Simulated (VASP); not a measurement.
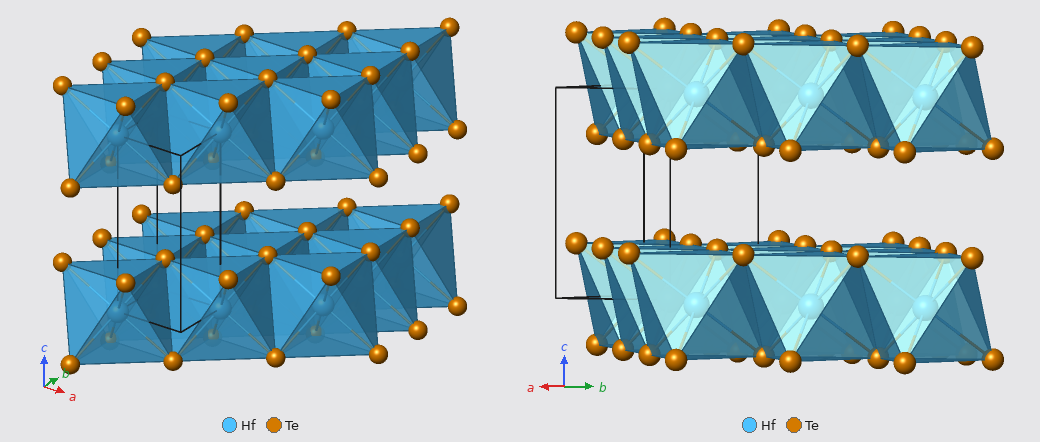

Polyhedra are drawn about Hf (bonds: Hf–Te below 3.2 Å); other atoms are plain spheres. Two views of the same piece.

HfTe₂ (space group P-3m1, No. 164): a cell listed in the Materials Project, as set up for an electronic-structure calculation.

**What figure surrounds each Hf atom, and what does it share with the other drawn polyhedra?**

Hf: HfTe6 octahedron, sharing edges with six neighbours.

**What is the connectivity of the polyhedra: isolated, groups, chains, layers or framework?**

They form layers of edge-sharing octahedra parallel to (001).

**How far apart are the centres of linked polyhedra?**

Centre to centre across a shared edge: 3.99 Å.

The PBEsol single point behind this (3 atoms in its input) took 42 s of wall time on one MPI rank of Intel Xeon Platinum 8559C (Emerald Rapids). The command was `mpirun -np 1 vasp_std > vasp.out`. The host was shared, so the time is rough.
